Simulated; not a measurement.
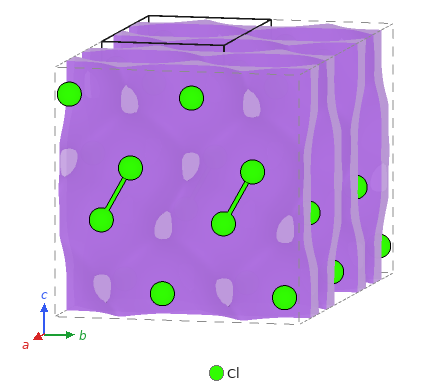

Crystal voids of Cl in space group Cmce: the purple surface encloses the regions where the procrystal electron density, the sum of the densities of spherically averaged neutral Hartree-Fock atoms, is below 0.005 e/bohr³ (2×2×1 cells, view slightly off an axis). No self-consistent density enters. Pale faces close the region where the drawn box cuts it. The usual level for crystal voids is 0.002 e/bohr³; this crystal has almost no region below it, so a higher level is used, which marks the interstitial space of lowest density.

Origin of the cell: the geometry relaxed with DFT r2SCAN, scalar-relativistic, plane waves, PAW.

```yaml
crystal:
  lattice:
    - [6.53920, 0.00000, 0.00000]
    - [0.00000, 4.13379, 0.00000]
    - [0.00000, 0.00000, 8.27234]
  atoms:
    - { symbol: Cl, position: [0.50000, 0.38078, 0.10595] }
    - { symbol: Cl, position: [0.50000, 0.88078, 0.39405] }
    - { symbol: Cl, position: [0.50000, 0.61922, 0.89405] }
    - { symbol: Cl, position: [0.50000, 0.11922, 0.60595] }
    - { symbol: Cl, position: [0.00000, 0.88078, 0.10595] }
    - { symbol: Cl, position: [0.00000, 0.38078, 0.39405] }
    - { symbol: Cl, position: [0.00000, 0.11922, 0.89405] }
    - { symbol: Cl, position: [0.00000, 0.61922, 0.60595] }
```

**What share of the cell is void by this measure?**

The voids take about 30 % of the cell (66 Å³ of 223.6 Å³) and are bounded by about 190 Å² of surface per cell.

**What shape does the empty space take in three dimensions?**

Where they connect, they form a three-dimensional network.

**How low does the density fall, and where?**

To about 0.0019 e/bohr³ near 0.17, 0.12, 0.65 (fractional), 2.2 Å from the nearest nucleus.

**At what density do the voids first join through the crystal?**

At about 0.0023 e/bohr³, as one-dimensional channels along [010].

Time and hardware: the r2SCAN cell relaxation behind this (4 atoms in its input) took 51 s of wall time on one thread (processor not recorded). The program was a development build.
